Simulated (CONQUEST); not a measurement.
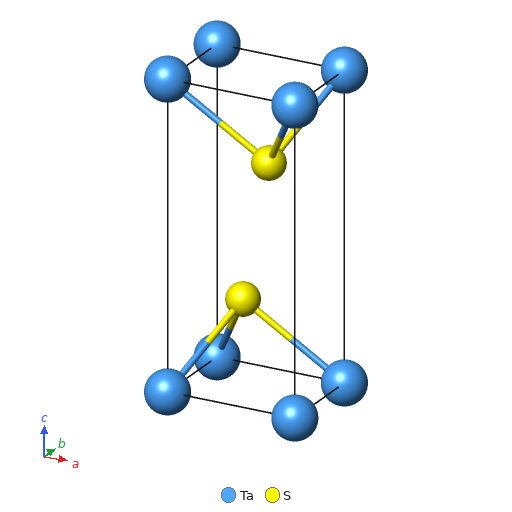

System: TaS₂, space group P-3m1 (No. 164). The picture shows the conventional cell.

The given structure:
```
CELL_PARAMETERS angstrom
3.35000 0.00000 0.00000
0.00000 5.80237 0.00000
0.00000 0.00000 5.86000
ATOMIC_POSITIONS crystal
Ta 0.00000 0.00000 0.00000
Ta 0.50000 0.50000 0.00000
S 0.00000 0.33333 0.25000
S 0.50000 0.83333 0.25000
S 0.00000 0.66667 0.75000
S 0.50000 0.16667 0.75000
```

Computed with CONQUEST 1.3: DFT in numerical atomic orbitals with pseudopotentials, no spin polarisation; energies at scaled volumes of the given cell, shape and fractions fixed, counted from the fit's minimum, third-order Birch-Murnaghan fit. Level: PBEsol.

k mesh 8×5×5; occupations Fermi–Dirac; smearing width 0.05 eV; potentials PseudoDojo NC PBEsol; program settings basis DZP, grid points 32,60,60.

Describe the result: the energy and pressure against volume. The volume takes the values 17.85, 18.23, 18.60, 18.98, 19.36, 19.74, 20.12 Å³/atom.

A third-order Birch–Murnaghan fit gives V0 = 19.70 Å³/atom, B0 = 137 GPa and B′ = 3.9. The energy is 87.03 meV/atom at volume 17.85 Å³/atom and 3.83 meV/atom at 20.12 Å³/atom; the lowest computed point is at volume 19.74 Å³/atom (0.10 meV/atom), in a single well. The pressure falls from 16.47 GPa at volume 17.85 Å³/atom to −2.67 GPa at 20.12 Å³/atom, and changes sign near 19.69 Å³/atom.

```tsv
volume (Å³/atom)	energy (meV/atom)	pressure (GPa)
17.85	87.03	16.47
18.23	53.03	12.22
18.60	28.37	8.66
18.98	11.56	5.46
19.36	2.40	2.38
19.74	0.10	-0.37
20.12	3.83	-2.67
```

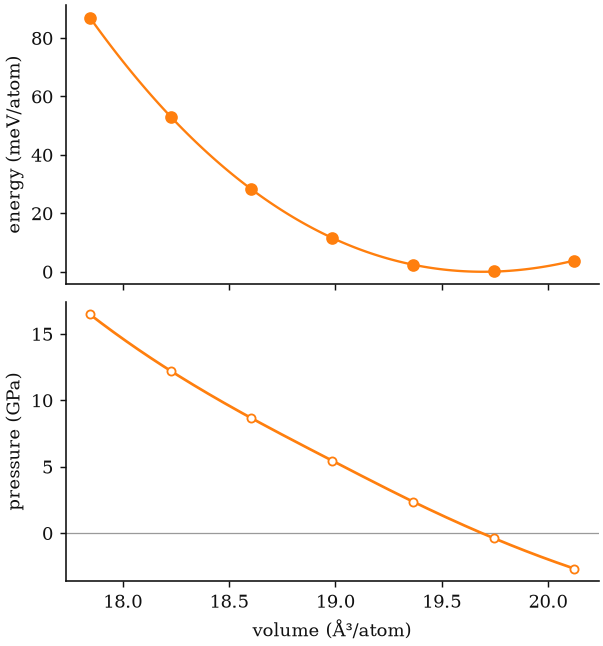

Limits of the calculation: shape and atomic fractions are frozen while scaling, which makes layered, chain and framework solids too stiff.

Cost: the PBEsol equation of state behind this took 7.6 min (wall time) on one thread of AMD EPYC 9R45 (Zen 5). The host was shared with other jobs.
